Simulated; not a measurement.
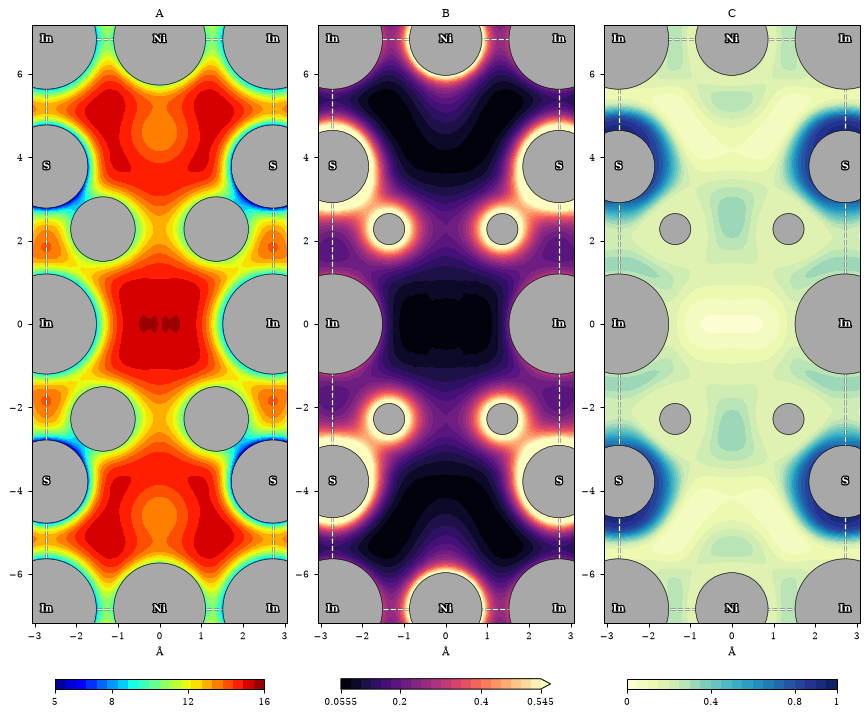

In2Ni3S2: 3 fields on the (010) plane of the conventional cell, with unlabelled colour scales. Grey discs cover the atomic cores.

Space group R-3m; a cell that goes back to a database of computed crystals (as listed there, or changed since), not necessarily the ambient phase; computed without spin polarisation.

Theory: DFT PBE, scalar-relativistic, plane waves, PAW.

The panels show electron localisation function, electrostatic potential energy of an electron and valence pseudo-density in some order. Assign them.

Panel A: electrostatic potential energy of an electron (low next to the atoms, rising into the space between them). Panel B: valence pseudo-density. Panel C: electron localisation function. From the grid: In–S (3.06 Å): ρ is about 0.16 e/Å³ halfway; the ELF peaks at about 0.90 in the valence shell of S, 0.8 Å from its nucleus, and drops to about 0.15 between the two atoms.

Time and hardware: the PBE cell relaxation behind this (7 atoms in its input) took 1.9 min of wall time on 2 threads of Arm Neoverse V1, with a peak memory of 0.73 GiB. The host was shared, so the time is rough. The program was a development build.
